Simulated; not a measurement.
# Single-point calculation of TaN (part 1 of 2)

- system: TaN (slab, 28 atoms in the cell)
- method: DFT PBEsol, scalar-relativistic, plane waves, PAW, no spin polarisation

The structure derives from an entry of the Crystallography Open Database. It belongs to a series of runs on one base structure; here: (1 0 2) slab cut from the bulk. Figures and captions count atoms from 1; the log counts them from 0 in places.

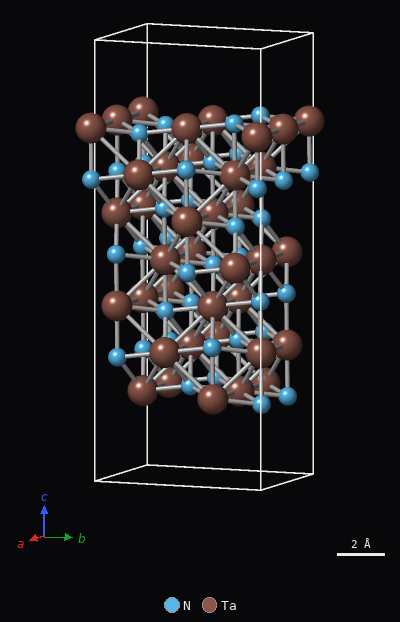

The input geometry (ball-and-stick view of the 2 × 1 repeat of the cell, with the vacuum cut short, seen slightly off an axis). An atom can appear more than once, as a periodic image.

**Input file**
```yaml
crystal:
  lattice:
    - [2.889465742, 0.0, 0.0]
    - [0.0, 7.7068777266, 0.0]
    - [0.0, 0.0, 27.0519868579]
  atoms:
    - { symbol: "N", position: [0.5, 0.9257066405, 0.2772439614] }
    - { symbol: Ta, position: [0.5, 0.2108479686, 0.2889679634] }
    - { symbol: Ta, position: [0.0, 0.7108479686, 0.2889679634] }
    - { symbol: "N", position: [0.5, 0.4959892966, 0.3006919655] }
    - { symbol: "N", position: [0.0, 0.136554609, 0.3475879736] }
    - { symbol: Ta, position: [0.0, 0.4216959371, 0.3593119756] }
    - { symbol: Ta, position: [0.5, 0.9216959371, 0.3593119756] }
    - { symbol: "N", position: [0.0, 0.7068372652, 0.3710359776] }
    - { symbol: "N", position: [0.5, 0.3474025776, 0.4179319858] }
    - { symbol: Ta, position: [0.5, 0.6325439057, 0.4296559878] }
    - { symbol: Ta, position: [0.0, 0.1325439057, 0.4296559878] }
    - { symbol: "N", position: [0.5, 0.9176852338, 0.4413799898] }
    - { symbol: "N", position: [0.0, 0.5582505461, 0.488275998] }
    - { symbol: Ta, position: [0.0, 0.8433918742, 0.5] }
    - { symbol: Ta, position: [0.5, 0.3433918742, 0.5] }
    - { symbol: "N", position: [0.0, 0.1285332023, 0.511724002] }
    - { symbol: "N", position: [0.5, 0.7690985147, 0.5586200102] }
    - { symbol: Ta, position: [0.5, 0.0542398428, 0.5703440122] }
    - { symbol: Ta, position: [0.0, 0.5542398428, 0.5703440122] }
    - { symbol: "N", position: [0.5, 0.3393811709, 0.5820680142] }
    - { symbol: "N", position: [0.0, 0.9799464832, 0.6289640224] }
    - { symbol: Ta, position: [0.0, 0.2650878113, 0.6406880244] }
    - { symbol: Ta, position: [0.5, 0.7650878113, 0.6406880244] }
    - { symbol: "N", position: [0.0, 0.5502291394, 0.6524120264] }
    - { symbol: "N", position: [0.5, 0.1907944518, 0.6993080345] }
    - { symbol: Ta, position: [0.5, 0.4759357799, 0.7110320366] }
    - { symbol: Ta, position: [0.0, 0.9759357799, 0.7110320366] }
    - { symbol: "N", position: [0.5, 0.761077108, 0.7227560386] }
basis:
  ecutwfc: 420
kpoints:
  mp_grid: { grid: [12, 5, 1] }
hamiltonian:
  xc: pbesol
scf:
  occupations: { method: gaussian, width: 0.1 }
output:
  forces: true
  stress: true
  eigenvalues: true
efield:
  axis: 3
  dipole_correction: true
  ramp_width: 0.04
```

Command:
```bash
dft run input.yaml --threads 4 --pin off --max-ram 10240MiB --backend cpu --events-out ev --progress --plain --runs-dir out
```

**Output**
```
Engine: dft, aarch64-unknown-linux-gnu
Pseudopotentials: kind: paw
Pseudopotential: N, paw, valence charge 5, recommended cutoff 420 eV (normal), N.paw
Pseudopotential: Ta, paw, valence charge 13, recommended cutoff 420 eV (normal), Ta.paw
Functional definition: PBEsol
  exchange = pbesol_x
  correlation = pbesol_c
Crystal: 28 atoms, lattice volume = 602.414 Å³
Basis set: ecut = 420 eV, 11763 PW (Γ), exchange–correlation on 40×108×384 points (8 copies of the dense FFT grid, shifted against one another)
Bands: 154, of which v1, the nominal top of the filled ones, is band 126 counted from 1 (125 counted from 0)
Symmetry: 2 space group operations
k-points: 21 of 60 (time reversal used)
Non-local potential: N, projectors of the file, l = 0: 2, l = 1: 2, l = 2: 1
Non-local potential: Ta, projectors of the file, l = 0: 3, l = 1: 2, l = 2: 2, l = 3: 1
PAW form: soft (Blöchl's): semilocal exchange-correlation on the pseudo side does not see the compensation charge
PAW frozen core: N, regenerated for the run's functional, and the local potential with it (the file was generated under x = pbe(κ = 0.804, μ = 0.2195149727645171), c = pbe(β = 0.06672455060314922))
PAW frozen core: Ta, regenerated for the run's functional, and the local potential with it (the file was generated under x = pbe(κ = 0.804, μ = 0.2195149727645171), c = pbe(β = 0.06672455060314922))
PAW one-centre angular grid: N, 110 points (default); XC on 64 Gauss nodes
PAW one-centre angular grid: Ta, 590 points (default); XC on 64 Gauss nodes
Initial density: superposition of atomic densities (neutral atoms: chi_scale 0, normalization atom), corrected by the library's trained network
Initial wavefunctions: pseudopotential atomic-orbital guess
Functional: x = pbesol(κ = 0.804, μ = 0.12345679012345678), c = pbesol(β = 0.046)
SCF iter   1: F=—  HF=-142612.581651 eV  |F-HF|=—  |Δ(HF+E_count)|=         —  Δρ=1.38e-2  dr2=9.63e0  ethr=1.77e-3  p=-0.000 e·Å  D=-8.92e-12 V/Å  ΔV_dip=0.00 eV  dr2_dipole=4.72e-6  V_vac-E_F(+/−)=4.22/4.22 eV  ⟨swp⟩=7.8  Hψ=15989  notcnv=0  defer=26
efield: sawtooth ramp at fractional position 0.9800 (placed from the atoms, in the widest stretch of the axis that holds none; the zero of the levels goes with the place), width 0.0400; the density the first Hamiltonian is built on has a dipole p = -0.000 e·Å; the dipole correction subtracts the counter field D = -8.92e-12 V/Å, which shifts the + side's vacuum level by +0.00 eV against the − side's; the planar-averaged density in the ramp window peaks in size at 2.6e-6 e/Å³
preconditioner: auto → LDOS  [metal: Δε(μ)=0.072 eV  Ē_g=8.709 eV  σ=0.100 eV  W_gap=0.36  n_scr=114 (ndim 8)  ℏωp=17.9 eV  f_vac=0.448  D(μ)=9.24/eV (n_scr^D=46)  β→1.0]
SCF iter   2: F=—  HF=-142612.389207 eV  |F-HF|=—  |Δ(HF+E_count)|=   1.92e-1  Δρ=1.27e-2  dr2=1.99e0  ethr=1.77e-3  p=-0.000 e·Å  D=-2.95e-5 V/Å  ΔV_dip=0.00 eV  dr2_dipole=5.05e-6  V_vac-E_F(+/−)=3.89/3.89 eV  ⟨swp⟩=2.5  Hψ=5224  notcnv=0  defer=415
SCF iter   3: F=—  HF=-142612.159288 eV  |F-HF|=—  |Δ(HF+E_count)|=   2.30e-1  Δρ=3.26e-3  dr2=8.54e-2  ethr=7.88e-4  p=-0.000 e·Å  D=-1.23e-5 V/Å  ΔV_dip=0.00 eV  dr2_dipole=7.77e-7  V_vac-E_F(+/−)=3.98/3.98 eV  ⟨swp⟩=2.1  Hψ=4451  notcnv=0  defer=415
SCF iter   4: F=—  HF=-142612.142436 eV  |F-HF|=—  |Δ(HF+E_count)|=   1.69e-2  Δρ=4.75e-4  dr2=2.19e-3  ethr=3.39e-5  p=-0.000 e·Å  D=-8.44e-6 V/Å  ΔV_dip=0.00 eV  dr2_dipole=4.39e-8  V_vac-E_F(+/−)=3.96/3.96 eV  ⟨swp⟩=2.9  Hψ=5436  notcnv=0  defer=412
SCF iter   5: F=—  HF=-142612.142657 eV  |F-HF|=—  |Δ(HF+E_count)|=   2.21e-4  Δρ=1.94e-4  dr2=2.40e-4  ethr=8.70e-7  p=-0.000 e·Å  D=-3.54e-6 V/Å  ΔV_dip=0.00 eV  dr2_dipole=3.57e-10  V_vac-E_F(+/−)=3.95/3.95 eV  ⟨swp⟩=2.3  Hψ=4600  notcnv=0  defer=412
SCF iter   6: F=—  HF=-142612.142769 eV  |F-HF|=—  |Δ(HF+E_count)|=   1.12e-4  Δρ=9.10e-5  dr2=5.15e-5  ethr=9.54e-8  p=-0.000 e·Å  D=-1.40e-6 V/Å  ΔV_dip=0.00 eV  dr2_dipole=8.32e-9  V_vac-E_F(+/−)=3.95/3.95 eV  ⟨swp⟩=3.2  Hψ=5765  notcnv=0  defer=412
SCF iter   7: F=—  HF=-142612.143570 eV  |F-HF|=—  |Δ(HF+E_count)|=   8.02e-4  Δρ=3.87e-5  dr2=8.50e-6  ethr=2.04e-8  p=-0.000 e·Å  D=-2.18e-7 V/Å  ΔV_dip=0.00 eV  dr2_dipole=1.39e-9  V_vac-E_F(+/−)=3.95/3.95 eV  ⟨swp⟩=2.4  Hψ=4855  notcnv=0  defer=410
SCF iter   8: F=—  HF=-142612.143575 eV  |F-HF|=—  |Δ(HF+E_count)|=   4.18e-6  Δρ=1.55e-5  dr2=1.50e-6  ethr=3.37e-9  p=0.000 e·Å  D=2.13e-7 V/Å  ΔV_dip=-0.00 eV  dr2_dipole=9.98e-14  V_vac-E_F(+/−)=3.95/3.95 eV  ⟨swp⟩=3.0  Hψ=4935  notcnv=0  defer=410
SCF iter   9: F=—  HF=-142612.143575 eV  |F-HF|=—  |Δ(HF+E_count)|=   7.63e-7  Δρ=5.73e-6  dr2=2.01e-7  ethr=5.97e-10  p=0.000 e·Å  D=1.40e-7 V/Å  ΔV_dip=-0.00 eV  dr2_dipole=1.11e-10  V_vac-E_F(+/−)=3.95/3.95 eV  ⟨swp⟩=2.7  Hψ=4896  notcnv=0  defer=410
SCF iter  10: F=-142612.143576 eV  HF=-142612.143576 eV  |F-HF|=2.17e-8  |Δ(HF+E_count)|=   1.71e-7  Δρ=2.59e-6  dr2=3.99e-8  ethr=3.97e-11  p=0.000 e·Å  D=6.04e-8 V/Å  ΔV_dip=-0.00 eV  dr2_dipole=1.73e-11  V_vac-E_F(+/−)=3.95/3.95 eV  ⟨swp⟩=19.8  Hψ=18143  notcnv=0
SCF 1 converged in 10 iterations: F = -142612.143576 eV  dr2 = 3.99e-8
  greatest PAW one-centre occupation: 1.000 electrons in one spin orbital (limit 2), on the Ta atom at site 18 (counted from 0), in its partial waves of l = 0
```

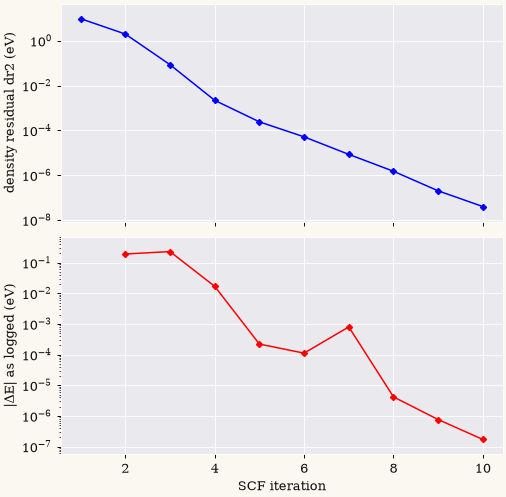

Convergence of the self-consistent field: density residual dr2 and size of the energy change against the SCF iteration. The residual falls at every step.

```
SCF converged after 10 iterations
Free energy (F): -142612.143576 eV
Harris-Foulkes:  -142612.143576 eV  (|F-HF|=2.17e-8)
Internal energy: -142612.097260 eV  (E = F + TS)
E sigma→0 (E₀):  -142612.120418 eV
Entropy (-TS):   -0.046315 eV (-1.654 meV/atom)
Fermi energy:    8.066336 eV
Dipole field:    D = -0.000003 V/Å  (p = -0.000011 e·Å, saw-weighted, corrected)
Work function:   Φ+ = 3.9467 eV   Φ− = 3.9466 eV
Levels:          The Fermi level and band energies are counted from a zero that moves with the ramp; work functions are not
--- Per-component energies (eV) ---
  E_band       = -3718.959607
  E_kinetic    = 6965.809626
  E_local      = -310490.142009  (includes V_loc(G=0)·N_el)
  E_nonlocal   = 880.474670
  E_hartree    = 152368.544153
  E_xc         = -3878.246916
  E_vxc        = -3926.973084  (∫ρ·V_xc dr)
  E_paw        = -117532.235698  (= ΣΔE_a)
  E_vpaw       = -1885.277335  (= ΣTr[D̂ρ^β])
  E_aug_tail   = 0.002725  (compensation charges beyond the density's cutoff)
  E_efield     = 0.000000  (sawtooth field / dipole correction)
  E_vefield    = 0.000000  (∫n·V_field dr)
  E_ewald      = 129070.311754
  E_core_change = 3.384434  (= ΣΔE_core)
  E_smearing   = -0.046315  (= −TS)
  E_closure    = 0.000000  (closes the sum)
  Σ components = -142612.143576   (vs F -142612.143576, Δ=0.00e0)
--- Forces (eV/Å), atoms counted from 1 ---
  atom   1  N      0.00000000    -0.72468174     0.80194359
  atom   2  Ta     0.00000000    -0.97601227     0.59633123
  atom   3  Ta    -0.00000000     1.41455891     1.29641431
  atom   4  N      0.00000000    -0.14943752     0.02063279
  atom   5  N     -0.00000000     0.37253551    -0.08375060
  atom   6  Ta    -0.00000000     0.02378734    -1.15986342
  atom   7  Ta    -0.00000000    -0.36260306    -1.22769537
  atom   8  N     -0.00000000     0.21661814    -0.68685538
  atom   9  N      0.00000000    -0.01764444     0.18263363
  atom  10  Ta     0.00000000    -0.12874057     0.02069686
  atom  11  Ta    -0.00000000     0.16727260     0.01445948
  atom  12  N     -0.00000000     0.02987723     0.01185344
  atom  13  N      0.00000000    -0.04355325    -0.02634434
  atom  14  Ta    -0.00000000     0.00000390    -0.00000995
  atom  15  Ta     0.00000000    -0.00000022     0.00000019
  atom  16  N     -0.00000000     0.04355059     0.02634301
  atom  17  N      0.00000000    -0.02987416    -0.01184968
  atom  18  Ta    -0.00000000     0.12874929    -0.02069192
  atom  19  Ta     0.00000000    -0.16728140    -0.01445558
  atom  20  N     -0.00000000     0.01764127    -0.18263305
  atom  21  N      0.00000000    -0.21661755     0.68685606
  atom  22  Ta     0.00000000    -0.02379025     1.15986095
  atom  23  Ta     0.00000000     0.36260310     1.22769813
  atom  24  N      0.00000000    -0.37253386     0.08374935
  atom  25  N     -0.00000000     0.14943577    -0.02063500
  atom  26  Ta    -0.00000000     0.97600969    -0.59632882
  atom  27  Ta     0.00000000    -1.41455545    -1.29641509
  atom  28  N     -0.00000000     0.72468141    -0.80194110
  max |Σ_I F_I| component: 3.74e-6 eV/Å
--- Stress (GPa, compression-positive) ---
       -1.794252       0.000000      -0.000000
        0.000000      -7.518750       0.850446
       -0.000000       0.850446      -2.343427
  P = ⅓ Tr σ = -3.8855 GPa (-38.855 kbar)
--- Band table (eV; the first three rows and the last of 21) ---
```

The PBEsol single point behind this (28 atoms in its input) took 97 s of wall time on 4 threads of Arm Neoverse V1, with a peak memory of 2.6 GiB. The host was shared with other jobs. The program was a development build.
